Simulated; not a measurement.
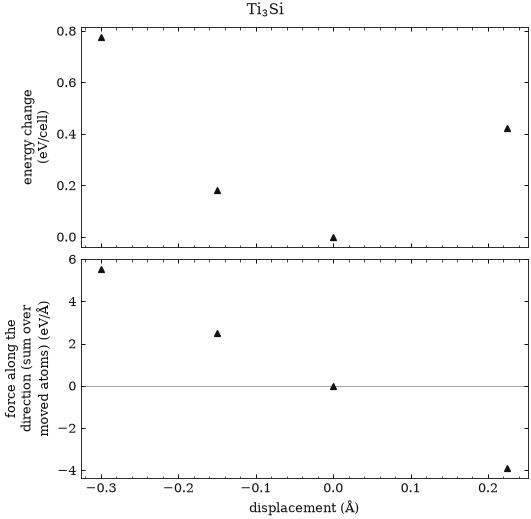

Plotted: energy change and force along the direction (sum over moved atoms) against displacement for Ti₃Si, space group P6_3/mmc (No. 194).

Starting cell:
```xyz
8
Lattice="5.5838 0.0000 0.0000 -2.7919 4.8357 0.0000 0.0000 0.0000 4.4732" Properties=species:S:1:pos:R:3 pbc="T T T"
Ti    1.4372    0.8298    3.3549
Ti    4.1466    0.8298    3.3549
Ti    2.7919    3.1762    3.3549
Ti    1.3547    4.0060    1.1183
Ti   -1.3547    4.0060    1.1183
Ti    0.0000    1.6595    1.1183
Si    0.0000    3.2238    3.3549
Si    2.7919    1.6119    1.1183
```

Method: all atoms of one element of a crystal moved along a line, all else fixed, by plane-wave density functional theory with PAW datasets, free energies less that of the undisturbed cell; scalar-relativistic. Level: PBEsol, no spin polarisation.

- wave cutoff: 420 eV
- k mesh: 12×12×10
- occupations: Gaussian
- smearing width: 0.15 eV
- k shift: (0, 0, 0) (mesh steps)
- start: relaxed
- moved element: Ti
- direction: (0, 0, 1) (Cartesian unit vector)

Question: Is the given structure stable along this path?

Answer: Yes: the energy rises on both sides of the starting structure, which is therefore a minimum along this path.

Question: Read off the course of the force along the direction (sum over moved atoms).

Answer: It falls from 5.54 eV/Å at displacement −0.300 Å to −3.92 eV/Å at 0.225 Å, and changes sign near 0.00 Å.

Run times: 4 of the runs behind this (PBEsol single point; inputs of 8 atoms) took 44 to 64 s of wall time each, on 2 threads of Arm Neoverse N1. Launch command: `dft run input.yaml --threads 2 --pin off --max-ram 5120MiB --backend cpu --events-out ev --progress --plain --runs-dir out`. The hosts were shared, so the times are rough. The program was a development build.
